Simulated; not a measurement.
# Single-point calculation of AlAs (part 1 of 2)

System: AlAs (slab, 32 atoms in the cell).
Method: DFT PBE+D3(BJ), scalar-relativistic, plane waves, PAW, no spin polarisation.

The structure derives from an entry of the Crystallography Open Database. It belongs to a series of runs on one base structure; here: the slab at its places in the relaxed adsorbed structure. Figures and captions count atoms from 1; the log counts them from 0 in places.

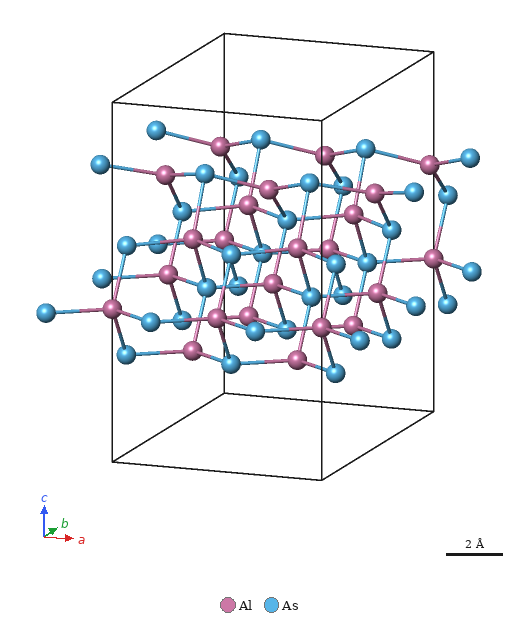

Figure 1. The structure (ball-and-stick view of the cell of the calculation, with the vacuum cut short, seen slightly off an axis; bonded neighbours outside the cell are drawn too). An atom can appear more than once, as a periodic image. Near neighbours in the periodic cell (some may lie outside the picture): Al has 3 As at 2.40 to 2.45 Å; As has 3 Al at 2.42 to 2.47 Å; Al has 4 As at 2.45 to 2.52 Å; As has 4 Al at 2.40 to 2.52 Å.

Key numbers

- outcome: converged
- electrons treated: 288
- free energy: −86309.6705 eV
- vacuum level above the Fermi level, top face: 4.58 eV
- vacuum level above the Fermi level, bottom face: 4.30 eV
- Fermi energy: −0.988 eV
- gap on the k-point mesh: 0.96 eV
- work function (upper face): 4.58 eV
- largest force (length of the vector): 1.726 eV/Å
- hardware: 4 threads of Arm Neoverse V1, 24 GiB of memory available, shared host
- wall time: 53 s (CPU time 3.4 min)
- peak memory: 7.4 GiB

Input file
```yaml
crystal:
  lattice:
    - [8.0103882437, 0.0, 0.0]
    - [0.0, 11.3283996941, 0.0]
    - [0.0, 0.0, 26.4456911828]
  atoms:
    - { symbol: Al, position: [0.25, 0.75, 0.3025067465] }
    - { symbol: Al, position: [0.25, 0.25, 0.3025067465] }
    - { symbol: Al, position: [0.75, 0.75, 0.3025067465] }
    - { symbol: Al, position: [0.75, 0.25, 0.3025067465] }
    - { symbol: As, position: [0.5, 0.125, 0.3025067465] }
    - { symbol: As, position: [0.5, 0.625, 0.3025067465] }
    - { symbol: As, position: [0.0, 0.125, 0.3025067465] }
    - { symbol: As, position: [0.0, 0.625, 0.3025067465] }
    - { symbol: Al, position: [0.5, 0.5, 0.3782316367] }
    - { symbol: Al, position: [0.5, 0.0, 0.3782316367] }
    - { symbol: Al, position: [0.0, 0.5, 0.3782316367] }
    - { symbol: Al, position: [0.0, 0.0, 0.3782316367] }
    - { symbol: As, position: [0.75, 0.875, 0.3782316367] }
    - { symbol: As, position: [0.75, 0.375, 0.3782316367] }
    - { symbol: As, position: [0.25, 0.875, 0.3782316367] }
    - { symbol: As, position: [0.25, 0.375, 0.3782316367] }
    - { symbol: Al, position: [0.74999452, 0.2524816831, 0.457848599] }
    - { symbol: Al, position: [0.751169588, 0.7506128344, 0.4571733837] }
    - { symbol: Al, position: [0.25000548, 0.2524816831, 0.457848599] }
    - { symbol: Al, position: [0.248830412, 0.7506128344, 0.4571733837] }
    - { symbol: As, position: [0.0, 0.6255658453, 0.4538508855] }
    - { symbol: As, position: [0.0, 0.1281048682, 0.454050757] }
    - { symbol: As, position: [0.5, 0.6270568532, 0.4545967112] }
    - { symbol: As, position: [0.5, 0.1275638399, 0.45423987] }
    - { symbol: Al, position: [0.0, -0.0354065741, 0.5119400275] }
    - { symbol: Al, position: [0.0, 0.4750705943, 0.5192316635] }
    - { symbol: Al, position: [0.5, -0.0359787, 0.5122119078] }
    - { symbol: Al, position: [0.5, 0.4630577177, 0.512851298] }
    - { symbol: As, position: [0.2499197171, 0.3594708168, 0.5384366705] }
    - { symbol: As, position: [0.2496825581, 0.8597736959, 0.5380123909] }
    - { symbol: As, position: [0.7500802829, 0.3594708168, 0.5384366705] }
    - { symbol: As, position: [0.7503174419, 0.8597736959, 0.5380123909] }
basis:
  ecutwfc: 420
kpoints:
  mp_grid: { grid: [2, 2, 1] }
hamiltonian:
  xc: pbe
  dispersion: d3bj
scf:
  occupations: { method: gaussian, width: 0.05 }
output:
  forces: true
  eigenvalues: true
  write_density: true
  volumetric_format: npy
efield:
  axis: 3
  dipole_correction: true
  ramp_width: 0.04
```

Launched with:
```bash
dft run input.yaml --threads 4 --pin off --max-ram 10240MiB --backend cpu --events-out ev --progress --plain --runs-dir out
```

Log
```
Engine: dft, aarch64-unknown-linux-gnu
Pseudopotentials: kind: paw
Pseudopotential: Al, paw, valence charge 3, recommended cutoff 420 eV (normal), Al.paw
Pseudopotential: As, paw, valence charge 15, recommended cutoff 420 eV (normal), As.paw
Functional definition: PBE
  parameter kappa = 0.804
  parameter beta = 0.06672455060314922
  exchange = pbe_x(kappa = kappa, mu = beta*pi^2/3)
  correlation = pbe_c(beta = beta)
Crystal: 32 atoms, lattice volume = 2399.811 Å³
Basis set: ecut = 420 eV, 46875 PW (Γ), exchange–correlation on 108×160×360 points (8 copies of the dense FFT grid, shifted against one another)
Bands: 176, of which v1, the nominal top of the filled ones, is band 144 counted from 1 (143 counted from 0)
Symmetry: 2 space group operations
Space group: Pm (ITA 6), of the structure as read, at distance tolerance 1.3e-4 Å
k-points: 4
Non-local potential: Al, projectors of the file, l = 0: 2, l = 1: 2, l = 2: 1
Non-local potential: As, projectors of the file, l = 0: 2, l = 1: 2, l = 2: 3, l = 3: 1
PAW form: soft (Blöchl's): semilocal exchange-correlation on the pseudo side does not see the compensation charge
PAW one-centre angular grid: Al, 110 points (default); XC on 64 Gauss nodes
PAW one-centre angular grid: As, 590 points (default); XC on 64 Gauss nodes
Initial density: superposition of atomic densities (neutral atoms: chi_scale 0, normalization atom), corrected by the library's trained network
Initial wavefunctions: pseudopotential atomic-orbital guess
Functional: x = pbe(κ = 0.804, μ = 0.2195149727645171), c = pbe(β = 0.06672455060314922)
SCF iter   1: F=—  HF=-86309.679012 eV  |F-HF|=—  |Δ(HF+E_count)|=         —  Δρ=1.29e-3  dr2=1.59e-1  ethr=1.77e-3  p=-0.034 e·Å  D=-2.58e-3 V/Å  ΔV_dip=0.07 eV  dr2_dipole=2.89e-2  V_vac-E_F(+/−)=4.53/4.46 eV  ⟨swp⟩=7.2  Hψ=2909  notcnv=0  defer=21
efield: sawtooth ramp at fractional position 0.9005 (placed from the atoms, in the widest stretch of the axis that holds none; the zero of the levels goes with the place), width 0.0400; the density the first Hamiltonian is built on has a dipole p = -0.034 e·Å; the dipole correction subtracts the counter field D = -2.58e-3 V/Å, which shifts the + side's vacuum level by +0.07 eV against the − side's; the planar-averaged density in the ramp window peaks in size at 3.3e-7 e/Å³
preconditioner: auto → Resta (q_TF=auto, 1.916 Å⁻¹)  ε∞=2.3  [insulator: Δε(μ)=0.972 eV  Ē_g=7.641 eV  σ=0.050 eV  W_gap=1.00  n_scr=278 (ndim 8)  ℏωp=8.6 eV  f_vac=0.636  D(μ)=0.00/eV (n_scr^D=0)  ε∞_Penn≈2.3  vacuum switching on, ρ_ref=4.2e-3 e/Å³]
SCF iter   2: F=—  HF=-86309.684453 eV  |F-HF|=—  |Δ(HF+E_count)|=   5.44e-3  Δρ=8.57e-4  dr2=1.65e-1  ethr=5.53e-5  p=-0.237 e·Å  D=-1.79e-2 V/Å  ΔV_dip=0.47 eV  dr2_dipole=5.82e-2  V_vac-E_F(+/−)=4.78/4.31 eV  ⟨swp⟩=2.5  Hψ=1042  notcnv=0  defer=106
SCF iter   3: F=—  HF=-86309.671802 eV  |F-HF|=—  |Δ(HF+E_count)|=   1.27e-2  Δρ=5.02e-4  dr2=4.49e-2  ethr=5.53e-5  p=-0.073 e·Å  D=-5.50e-3 V/Å  ΔV_dip=0.15 eV  dr2_dipole=1.53e-2  V_vac-E_F(+/−)=4.52/4.38 eV  ⟨swp⟩=2.0  Hψ=761  notcnv=0  defer=106
SCF iter   4: F=—  HF=-86309.669714 eV  |F-HF|=—  |Δ(HF+E_count)|=   2.09e-3  Δρ=2.46e-4  dr2=4.74e-3  ethr=1.56e-5  p=-0.121 e·Å  D=-9.09e-3 V/Å  ΔV_dip=0.24 eV  dr2_dipole=6.99e-4  V_vac-E_F(+/−)=4.57/4.33 eV  ⟨swp⟩=2.0  Hψ=708  notcnv=0  defer=106
SCF iter   5: F=—  HF=-86309.670133 eV  |F-HF|=—  |Δ(HF+E_count)|=   4.19e-4  Δρ=8.90e-5  dr2=3.99e-4  ethr=1.65e-6  p=-0.134 e·Å  D=-1.01e-2 V/Å  ΔV_dip=0.27 eV  dr2_dipole=2.75e-5  V_vac-E_F(+/−)=4.58/4.31 eV  ⟨swp⟩=2.0  Hψ=854  notcnv=0  defer=109
SCF iter   6: F=—  HF=-86309.670298 eV  |F-HF|=—  |Δ(HF+E_count)|=   1.64e-4  Δρ=2.94e-5  dr2=4.97e-5  ethr=1.39e-7  p=-0.137 e·Å  D=-1.03e-2 V/Å  ΔV_dip=0.27 eV  dr2_dipole=1.41e-7  V_vac-E_F(+/−)=4.58/4.31 eV  ⟨swp⟩=2.0  Hψ=889  notcnv=0  defer=109
SCF iter   7: F=—  HF=-86309.670496 eV  |F-HF|=—  |Δ(HF+E_count)|=   1.98e-4  Δρ=1.12e-5  dr2=4.23e-6  ethr=1.73e-8  p=-0.138 e·Å  D=-1.04e-2 V/Å  ΔV_dip=0.27 eV  dr2_dipole=1.68e-8  V_vac-E_F(+/−)=4.58/4.30 eV  ⟨swp⟩=2.0  Hψ=835  notcnv=0  defer=109
SCF iter   8: F=—  HF=-86309.670502 eV  |F-HF|=—  |Δ(HF+E_count)|=   6.63e-6  Δρ=4.05e-6  dr2=1.60e-6  ethr=1.47e-9  p=-0.138 e·Å  D=-1.04e-2 V/Å  ΔV_dip=0.27 eV  dr2_dipole=9.55e-11  V_vac-E_F(+/−)=4.58/4.30 eV  ⟨swp⟩=2.0  Hψ=848  notcnv=0  defer=109
SCF iter   9: F=—  HF=-86309.670503 eV  |F-HF|=—  |Δ(HF+E_count)|=   4.45e-7  Δρ=1.71e-6  dr2=2.37e-7  ethr=5.56e-10  p=-0.138 e·Å  D=-1.04e-2 V/Å  ΔV_dip=0.27 eV  dr2_dipole=1.09e-10  V_vac-E_F(+/−)=4.58/4.30 eV  ⟨swp⟩=2.0  Hψ=784  notcnv=0  defer=109
SCF iter  10: F=-86309.670503 eV  HF=-86309.670503 eV  |F-HF|=1.25e-8  |Δ(HF+E_count)|=   8.83e-8  Δρ=5.68e-7  dr2=9.67e-9  ethr=3.47e-11  p=-0.138 e·Å  D=-1.04e-2 V/Å  ΔV_dip=0.27 eV  dr2_dipole=8.94e-11  V_vac-E_F(+/−)=4.58/4.30 eV  ⟨swp⟩=19.2  Hψ=3705  notcnv=0
SCF 1 converged in 10 iterations: F = -86309.670503 eV  dr2 = 9.67e-9
  greatest PAW one-centre occupation: 0.999 electrons in one spin orbital (limit 2), on the As atom at site 31 (counted from 0), in its partial waves of l = 2
```

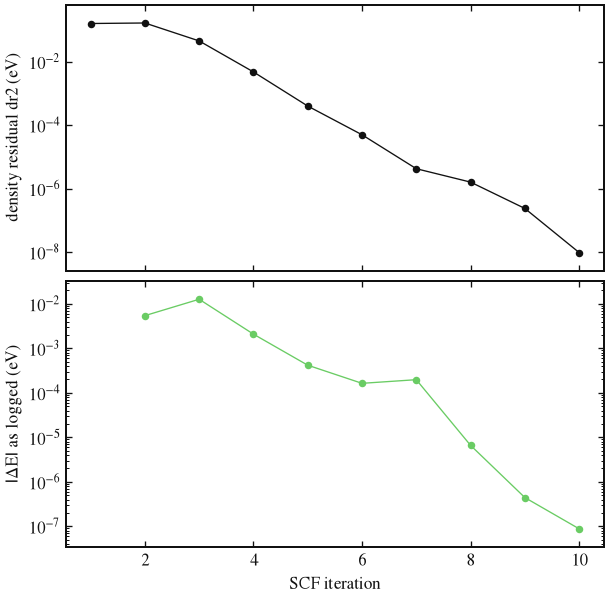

Figure 2. Convergence of the self-consistent field: density residual dr2 and size of the energy change against the SCF iteration. The residual falls almost steadily, with no more than small rises.

```
SCF converged after 10 iterations
Free energy (F): -86309.670503 eV
Harris-Foulkes:  -86309.670503 eV  (|F-HF|=1.25e-8)
Internal energy: -86309.670503 eV  (E = F + TS)
E sigma→0 (E₀):  -86309.670503 eV
Fermi energy:    -0.987782 eV
Dipole field:    D = -0.010384 V/Å  (p = -0.137720 e·Å, saw-weighted, corrected)
Work function:   Φ+ = 4.5787 eV   Φ− = 4.3041 eV
Levels:          The Fermi level and band energies are counted from a zero that moves with the ramp; work functions are not
--- Per-component energies (eV) ---
  E_band       = -6488.419866
  E_kinetic    = 1998.917613
  E_local      = -212019.509877  (includes V_loc(G=0)·N_el)
  E_nonlocal   = -10560.738741
  E_hartree    = 106078.062895
  E_xc         = -1889.442498
  E_vxc        = -1712.366949  (∫ρ·V_xc dr)
  E_paw        = -36843.236052  (= ΣΔE_a)
  E_vpaw       = 3649.399100  (= ΣTr[D̂ρ^β])
  E_aug_tail   = 0.000092  (compensation charges beyond the density's cutoff)
  E_efield     = 0.000715  (sawtooth field / dipole correction)
  E_vefield    = -0.240047  (∫n·V_field dr)
  E_ewald      = 66933.484928
  E_disp       = -7.209578  (pairwise vdW)
  E_smearing   = -0.000000  (= −TS)
  E_closure    = 0.000000  (closes the sum)
  Σ components = -86309.670503   (vs F -86309.670503, Δ=0.00e0)
--- Forces (eV/Å), atoms counted from 1 ---
  atom   1  Al     0.01768016    -1.05430777     1.33554946
  atom   2  Al     0.00185098    -1.07124601     1.35326311
  atom   3  Al    -0.01768016    -1.05430777     1.33554946
  atom   4  Al    -0.00185098    -1.07124601     1.35326311
  atom   5  As    -0.00000000     0.32049733    -1.26005229
  atom   6  As    -0.00000000     0.33672011    -1.25957734
  atom   7  As    -0.00000000     0.32813980    -1.27030283
  atom   8  As    -0.00000000     0.33076141    -1.21821491
  atom   9  Al     0.00000000     0.40809757     0.13037486
  atom  10  Al     0.00000000     0.41773238     0.06227481
  atom  11  Al     0.00000000     0.25879264     0.02795863
  atom  12  Al     0.00000000     0.42763650     0.09341725
  atom  13  As    -0.00045360     0.33273588    -0.18515948
  atom  14  As    -0.00569025     0.34430947    -0.18596568
  atom  15  As     0.00045360     0.33273588    -0.18515948
  atom  16  As     0.00569025     0.34430947    -0.18596568
  atom  17  Al     0.06813109    -0.00301205    -0.09027828
  atom  18  Al    -0.04185889     0.06329529     0.06367288
  atom  19  Al    -0.06813109    -0.00301205    -0.09027828
  atom  20  Al     0.04185889     0.06329529     0.06367288
  atom  21  As     0.00000000     0.08420210     0.22495488
  atom  22  As    -0.00000000     0.02588852    -0.00602247
  atom  23  As    -0.00000000    -0.02274047    -0.02455717
  atom  24  As     0.00000000     0.10044572     0.03749573
  atom  25  Al     0.00000000    -0.04606376     0.02916164
  atom  26  Al    -0.00000000    -0.36105289    -0.46686373
  atom  27  Al     0.00000000    -0.05708172     0.01913768
  atom  28  Al    -0.00000000     0.05936749    -0.01603458
  atom  29  As    -0.07276051     0.10916893     0.18375645
  atom  30  As    -0.01388927    -0.02665184    -0.02639728
  atom  31  As     0.07276051     0.10916893     0.18375645
  atom  32  As     0.01388927    -0.02665184    -0.02639728
  max |Σ_I F_I| component: 7.35e-5 eV/Å
--- Band table (eV) ---
```
